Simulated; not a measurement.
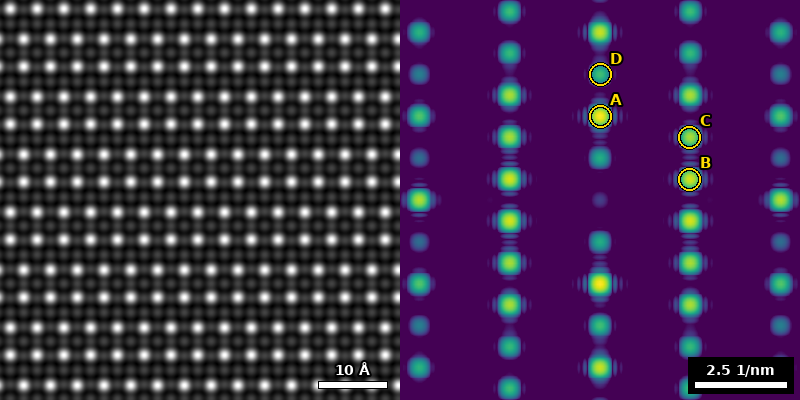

HAADF-like image of ZrAl₃ (I4/mmm, No. 139) along [100]. The image is simulated as a sum over atoms of Z^1.7, blurred by a 1.30 Å probe (no channelling). The display is stretched by a gamma of 0.65; percentages refer to the linear signal. Atomic positions: the geometry relaxed with the program, DFT PBE, scalar-relativistic, plane waves, PAW.

The right panel is the modulus of the image's Fourier transform on a logarithmic scale.

a = 4.017 Å, b = 4.017 Å, c = 17.313 Å, α = 90.00°, β = 90.00°, γ = 90.00°

**Index the marked spots and give their plane spacings (the zone axis points at the viewer; indices equivalent by symmetry, or all signs reversed, are as good).**

A: (004), d = 4.33 Å; B: (011), d = 3.91 Å; C: (013), d = 3.30 Å; D: (006), d = 2.89 Å. A and B enclose 77°, and every spot obeys the zone law hu + kv + lw = 0 for [100].

Time and hardware: the PBE cell relaxation behind this (8 atoms in its input) took 4.5 min of wall time on one thread (processor not recorded). The program was a development build.
